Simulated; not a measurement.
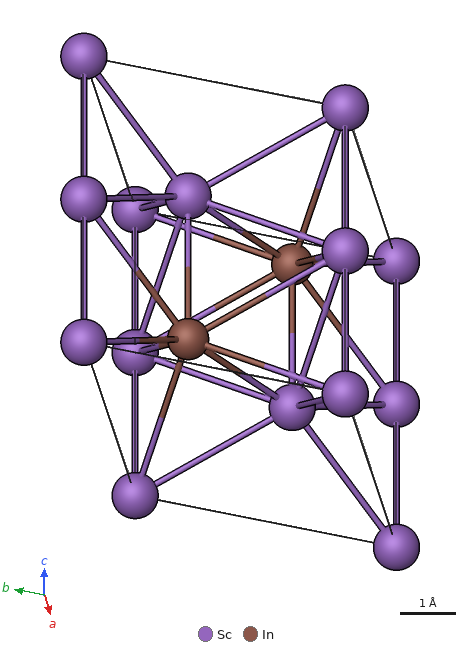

A ball-and-stick rendering, viewed from a general direction. Thin lines show the conventional unit cell, with boundary atoms drawn in all their periodic places.

In words:

Its composition is Sc2In. It is primitive hexagonal, space group P6_3/mmc (No. 194). The prototype is Ni₂In type. The cell comprises 2 formula units: 4 Sc, 2 In. Each In atom has eleven Sc at about 2.9 to 3.3 Å around it. Sc takes two kinds of site: 2a with eight Sc and six In (about 3.2 to 3.3 Å to Sc, 3.3 Å to In); 2d with six Sc and five In (about 3.3 Å to Sc, 2.9 to 3.2 Å to In). The bonds build a three-dimensional framework.

The cell started as a structure listed in the Materials Project. Earlier steps of the study may have refined or changed the cell and positions. It was run through an electronic-structure code as a DFT input.

The PBE single point behind this (6 atoms in its input) needed 2.3 min (wall time) on one thread of Arm Neoverse V2, with a peak memory of 0.85 GiB. The host was shared, and the program was a development build.
